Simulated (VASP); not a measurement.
Electronic-structure run, with input and output: ZnS (part 2 of 2)

ZnS (F-43m, 2 atoms in the cell); Kohn-Sham DFT of a periodic cell, r2SCAN, VASP PAW PBE potentials, recommended, no spin polarisation (VASP 6.6.1); cutoff 520 eV, 10×10×10 k-mesh, Gaussian smearing of 0.03 eV. The structure derives from an entry of the Crystallography Open Database.

Geometry of the input (Å; fractional positions):
```
0.0000  2.6803  2.6803
2.6803  0.0000  2.6803
2.6803  2.6803  0.0000
Zn 0.2500  0.2500  0.2500
S  0.0000  0.0000  0.0000
```

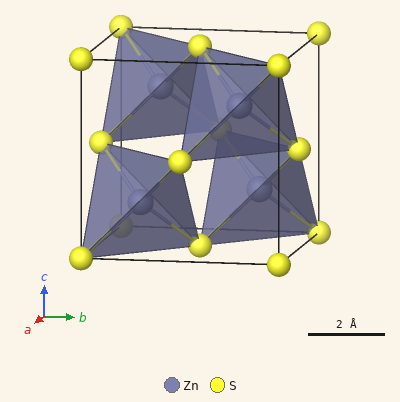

The input geometry (polyhedral view of the cell 4 times as large as that of the calculation, set on its symmetry axes, seen slightly off an axis; polyhedra are completed across the faces of the cell).

**Parts of OUTCAR, continued**
```
 Subroutine INISYM returns: Found 24 space group operations
 (whereof 24 operations are pure point group operations),
 and found     1 'primitive' translations

----------------------------------------------------------------------------------------

                                     Primitive cell

  volume of cell :      38.5119

  direct lattice vectors                    reciprocal lattice vectors
     0.000000000  2.680331439  2.680331439    -0.186544094  0.186544094  0.186544094
     2.680331439  0.000000000  2.680331439     0.186544094 -0.186544094  0.186544094
     2.680331439  2.680331439  0.000000000     0.186544094  0.186544094 -0.186544094

  length of vectors
     3.790561072  3.790561072  3.790561072     0.323103849  0.323103849  0.323103849

  position of ions in fractional coordinates (direct lattice)
     0.250000000  0.250000000  0.250000000
     0.000000000  0.000000000  0.000000000

  ion indices of the primitive-cell ions
   primitive index   ion index
                 1           1
                 2           2

----------------------------------------------------------------------------------------

 KPOINTS: Automatic mesh

Automatic generation of k-mesh.
 Grid dimensions read from file:
 generate k-points for:   10   10   10

 Generating k-lattice:

  Cartesian coordinates                     Fractional coordinates (reciprocal lattice)
    -0.018654409  0.018654409  0.018654409     0.100000000  0.000000000  0.000000000
     0.018654409 -0.018654409  0.018654409     0.000000000  0.100000000  0.000000000
     0.018654409  0.018654409 -0.018654409     0.000000000  0.000000000  0.100000000

  Length of vectors
     0.032310385  0.032310385  0.032310385

  Shift w.r.t. Gamma in fractional coordinates (k-lattice)
     0.000000000  0.000000000  0.000000000

 Subroutine IBZKPT returns following result:
 ===========================================

 Found     47 irreducible k-points:

 Following reciprocal coordinates:
            Coordinates               Weight
  0.000000  0.000000  0.000000      1.000000
  0.100000  0.000000  0.000000      8.000000
  0.200000  0.000000  0.000000      8.000000
  0.300000  0.000000  0.000000      8.000000
  0.400000  0.000000  0.000000      8.000000
  0.500000  0.000000  0.000000      4.000000
  0.100000  0.100000  0.000000      6.000000
  0.200000  0.100000  0.000000     24.000000
  0.300000  0.100000  0.000000     24.000000
  0.400000  0.100000  0.000000     24.000000
  0.500000  0.100000  0.000000     24.000000
 -0.400000  0.100000  0.000000     24.000000
 -0.300000  0.100000  0.000000     24.000000
 -0.200000  0.100000  0.000000     24.000000
 -0.100000  0.100000  0.000000     12.000000
  0.200000  0.200000  0.000000      6.000000
  0.300000  0.200000  0.000000     24.000000
  0.400000  0.200000  0.000000     24.000000
  0.500000  0.200000  0.000000     24.000000
 -0.400000  0.200000  0.000000     24.000000
 -0.300000  0.200000  0.000000     24.000000
 -0.200000  0.200000  0.000000     12.000000
  0.300000  0.300000  0.000000      6.000000
  0.400000  0.300000  0.000000     24.000000
 [... further k-points ...]
   k-points           NKPTS =     47   k-points in BZ     NKDIM =     47   number of bands    NBANDS=     13
   number of dos      NEDOS =    301   number of ions     NIONS =      2
   total plane-waves  NPLWV =  21952
   dimension x,y,z NGX =    28 NGY =   28 NGZ =   28
   dimension x,y,z NGXF=    56 NGYF=   56 NGZF=   56
   ions per type =               1   1
   NGX,Y,Z   is equivalent  to a cutoff of  12.28, 12.28, 12.28 a.u.
   NGXF,Y,Z  is equivalent  to a cutoff of  24.56, 24.56, 24.56 a.u.
 SYSTEM =  ZnS
   PREC   = accura    normal or accurate (medium, high low for compatibility)
   ISTART =      0    job   : 0-new  1-cont  2-samecut
   ICHARG =      2    charge: 1-file 2-atom 10-const
   ISPIN  =      1    spin polarized calculation?
   LNONCOLLINEAR =      F non collinear calculations
   LSORBIT =      F    spin-orbit coupling
   LASPH  =      T    aspherical Exc in radial PAW
   ENCUT  =  520.0 eV  38.22 Ry    6.18 a.u.   7.05  7.05  7.05*2*pi/ulx,y,z
   NELM   =     80;   NELMIN=  2; NELMDL= -5     # of ELM steps
   EDIFF  = 0.1E-06   stopping-criterion for ELM
   LREAL  =      F    real-space projection
   EDIFFG = 0.1E-05   stopping-criterion for IOM
   NSW    =      0    number of steps for IOM
   IBRION =     -1    ionic relax: 0-MD 1-quasi-New 2-CG
   NFREE  =      0    steps in history (QN), initial steepest desc. (CG)
   ISIF   =      2    stress and relaxation
   ISYM   =      2    0-nonsym 1-usesym 2-fastsym
   POTIM  = 0.5000    time-step for ionic-motion
   TEBEG  =    0.0;   TEEND  =   0.0 temperature during run
   PSTRESS=    0.0 pullay stress
   NELECT =      18.0000    total number of electrons
   NUPDOWN=      -1.0000    fix difference up-down
   EMIN   =  10.00;   EMAX   =-10.00  energy-range for DOS
   EFERMI =   0.00;   METHOD = LEGACY
   ISMEAR =     0;   SIGMA  =   0.03  broadening in eV -4-tet -1-fermi 0-gaus
   EFERMI_NEDOS =   21; number of points for ismear=-14 and -15
   IALGO  =     38    algorithm
   IMIX   =      4    mixing-type and parameters
     AMIX     =   0.40;   BMIX     =  1.00
     AMIX_MAG =   1.60;   BMIX_MAG =  1.00
  volume/ion in A,a.u.               =      19.26       129.95
  Fermi-wavevector in a.u.,A,eV,Ry     =   1.270478  2.400855 21.961361  1.614114
  Thomas-Fermi vector in A             =   2.403463
   LORBIT       =      0    0 simple, 1 ext, 2 COOP (PROOUT), +10 PAW based schemes
   METAGGA = R2SCAN    functional components
   LHFCALC =     F    Hartree Fock is set to
   AEXX    =    0.0000 exact exchange contribution
   IVDW    =     0    specifies the selected vdW correction
   LEPSILON=     F    determine dielectric tensor
   LRPA    =     F    only Hartree local field effects (RPA)
 non-spin polarized calculation
 Gauss-broadening in eV      SIGMA  =   0.03
  energy-cutoff  :      520.00
  volume of cell :       38.51
 maximum number of plane-waves:      1056
   NGX = 15   NGY = 15   NGZ = 15

 number of electron      18.0000015 magnetization

 Free energy of the ion-electron system (eV)
  ---------------------------------------------------
  ext. energy  EPLUGINS =         0.00000000
  ---------------------------------------------------
  free energy    TOTEN  =       -18.86403764 eV

  energy without entropy =      -18.86403764  energy(sigma->0) =      -18.86403764

 E-fermi :   2.2288     XC(G=0): -10.4071     alpha+bet : -8.2540

 val. band max:        2.0609696646   @ k =   0.0000   0.0000   0.0000
 cond. band min:       4.8494955237   @ k =   0.0000   0.0000   0.0000
 fundamental gap:      2.7885258591
 Fermi energy:         2.2288420433

 k-point     1 :       0.0000    0.0000    0.0000
  band No.  band energies     occupation
      1     -11.7916      2.00000
      2      -4.5380      2.00000
      3      -4.5380      2.00000
      4      -4.5380      2.00000
      5      -3.9606      2.00000
      6      -3.9606      2.00000
      7       2.0609      2.00000
      8       2.0610      2.00000
      9       2.0610      2.00000
     10       4.8495      0.00000
     11       8.9440      0.00000
     12       8.9442      0.00000
     13       8.9442      0.00000

 k-point     2 :       0.1000    0.0000    0.0000
  band No.  band energies     occupation
      1     -11.7110      2.00000
      2      -4.5379      2.00000
      3      -4.5227      2.00000
      4      -4.5227      2.00000
      5      -3.9619      2.00000
      6      -3.9619      2.00000
      7       1.2895      2.00000
      8       1.9576      2.00000
      9       1.9576      2.00000
     10       5.4298      0.00000
     11       8.8600      0.00000
     12       9.1266      0.00000
     13       9.1268      0.00000

 k-point     3 :       0.2000    0.0000    0.0000
  band No.  band energies     occupation
      1     -11.4885      2.00000
      2      -4.5187      2.00000
      3      -4.4846      2.00000
      4      -4.4846      2.00000
      5      -3.9620      2.00000
      6      -3.9619      2.00000
      7      -0.1228      2.00000
      8       1.7062      2.00000
      9       1.7062      2.00000
     10       6.0673      0.00000
     11       9.1435      0.00000
     12       9.4823      0.00000
     13       9.4825      0.00000

 k-point     4 :       0.3000    0.0000    0.0000
  band No.  band energies     occupation
      1     -11.1860      2.00000
      2      -4.4431      2.00000
      3      -4.4431      2.00000
      4      -4.4256      2.00000
      5      -3.9534      2.00000
      6      -3.9534      2.00000
      7      -1.5396      2.00000
      8       1.4247      2.00000
      9       1.4248      2.00000
     10       6.1190      0.00000
     11       9.6130      0.00000
     12       9.6132      0.00000
     13      10.1629      0.00000

 k-point     5 :       0.4000    0.0000    0.0000
  band No.  band energies     occupation
      1     -10.9131      2.00000
      2      -4.4156      2.00000
      3      -4.4156      2.00000
      4      -4.1717      2.00000
      5      -3.9376      2.00000
      6      -3.9376      2.00000
      7      -2.7386      2.00000
      8       1.2141      2.00000
      9       1.2142      2.00000
     10       5.9872      0.00000
     11       9.5081      0.00000
     12       9.5082      0.00000
     13      11.2000      0.00000

 [... the levels of 18 k-points are left out ...]

 k-point    24 :       0.4000    0.3000    0.0000
  band No.  band energies     occupation
      1     -10.7667      2.00000
      2      -4.5522      2.00000
      3      -4.2652      2.00000
      4      -4.2538      2.00000
      5      -3.9398      2.00000
      6      -3.8980      2.00000
      7      -1.7893      2.00000
      8      -0.0466      2.00000
      9       0.1681      2.00000
     10       6.4623      0.00000
     11       7.2335      0.00000
     12      11.5399      0.00000
     13      12.5075      0.00000

 [... further k-points ...]

------------------------ aborting loop because EDIFF is reached ----------------------------------------

  FORCE on cell =-STRESS in cart. coord.  units (eV):
  Direction    XX          YY          ZZ          XY          YZ          ZX
  --------------------------------------------------------------------------------------
  -------------------------------------------------------------------------------------
  Total        0.3111308      0.3111308      0.3111308     -0.0000000     -0.0000000      0.0000000
  in kB       12.9436879     12.9436879     12.9436879     -0.0000000     -0.0000000      0.0000000
  external PRESSURE =      12.9436879 kB  Pullay stress =       0.0000000 kB

 VOLUME and BASIS-vectors are now :
 -----------------------------------------------------------------------------
  energy-cutoff  :      520.00
  volume of cell :       38.51
      direct lattice vectors                 reciprocal lattice vectors
     0.000000000  2.680331439  2.680331439    -0.186544094  0.186544094  0.186544094
     2.680331439  0.000000000  2.680331439     0.186544094 -0.186544094  0.186544094
     2.680331439  2.680331439  0.000000000     0.186544094  0.186544094 -0.186544094

 POSITION                                       TOTAL-FORCE (eV/Angst)
 -----------------------------------------------------------------------------------
      1.34017      1.34017      1.34017        -0.000000     -0.000000     -0.000000
      0.00000      0.00000      0.00000         0.000000      0.000000      0.000000
 -----------------------------------------------------------------------------------
    total drift:                               -0.000011     -0.000011     -0.000010

  FREE ENERGIE OF THE ION-ELECTRON SYSTEM (eV)
  ---------------------------------------------------
  free  energy   TOTEN  =       -18.8640376397 eV

  energy  without entropy=      -18.8640376397  energy(sigma->0) =      -18.86403764
```

**CONTCAR**
```
ZnS
   1.00000000000000
     0.0000000000000000    2.6803314387000001    2.6803314387000001
     2.6803314387000001    0.0000000000000000    2.6803314387000001
     2.6803314387000001    2.6803314387000001    0.0000000000000000
  Zn              S
     1     1
Direct
     0.2500000000000000    0.2500000000000000    0.2500000000000000
     0.0000000000000000    0.0000000000000000    0.0000000000000000

  0.00000000E+00  0.00000000E+00  0.00000000E+00
  0.00000000E+00  0.00000000E+00  0.00000000E+00
```

**Summary**

```csv
quantity,value
outcome,converged
space group (tolerance 0.01 Å),F-43m (216)
electrons treated,18
free energy,−18.8640 eV
Fermi energy of the self-consistent step,2.229 eV
gap on the k-point mesh,2.79 eV
gap on the band path,2.79 eV
pressure,1.29 GPa
largest force (length of the vector),under 0.001 eV/Å
wall time,2.3 min
peak memory,0.19 GiB
```

Hardware used: one MPI rank of Intel Xeon 6975P-C (Granite Rapids). The host was shared with other jobs.
